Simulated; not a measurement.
Input file:

```
crystal:
  lattice:
    - [0.0, 2.269, 2.269]
    - [2.269, 0.0, 2.269]
    - [2.269, 2.269, 0.0]
  atoms:
    - { symbol: B, position: [0.0, 0.0, 0.0] }
    - { symbol: P, position: [0.7340967863, 0.7340967863, 0.7340967863] }
basis:
  ecutwfc: 500
kpoints:
  mp_grid: { grid: [10, 10, 10] }
hamiltonian:
  xc: r2scan
scf:
  occupations: { method: gaussian, width: 0.05 }
output:
  forces: true
  stress: true
  eigenvalues: true
  write_density: true
  write_potential: true
  elf: true
  volumetric_format: npy
```

Run with:

```sh
dft run input.yaml --threads 1 --pin off --max-ram 2560MiB --backend cpu --events-out ev --progress --plain --runs-dir out
```

Below, planes, directions and counts refer to the conventional cell (a = 3.21 Å, b = 3.21 Å, c = 7.86 Å, α = 90.00°, β = 90.00°, γ = 120.00°).

Space group R3m; changed on purpose from its base cell (all P atoms moved -0.125 Å, as atom 2 along Cartesian [1 1 1]); not relaxed (largest force 2.0 eV/Å).

Computed with DFT r2SCAN, scalar-relativistic, plane waves, PAW.

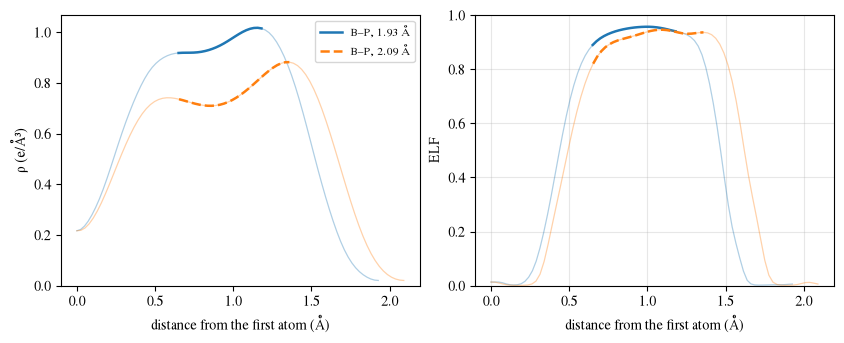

BP. Valence electron density and ELF along straight lines between neighbouring atoms. Thin, pale parts lie inside the atomic spheres.

The density is the valence pseudo-density of a PAW calculation; it isn't the true density close to the nuclei.

What can be read from the curves?

Answer. B–P (1.93 Å): ρ is about 0.96 e/Å³ halfway; the ELF peaks at about 0.95 between the atoms; a covalent bond.
B–P (2.09 Å): ρ is about 0.75 e/Å³ halfway; the ELF peaks at about 0.95 between the atoms, as expected for a shared electron pair.

Time and hardware: the r2SCAN single point behind this (2 atoms in its input) took 6.3 s on one thread of Intel Xeon at 2.7 GHz, with a peak memory of 0.41 GiB. The host was shared, and the program was a development build.
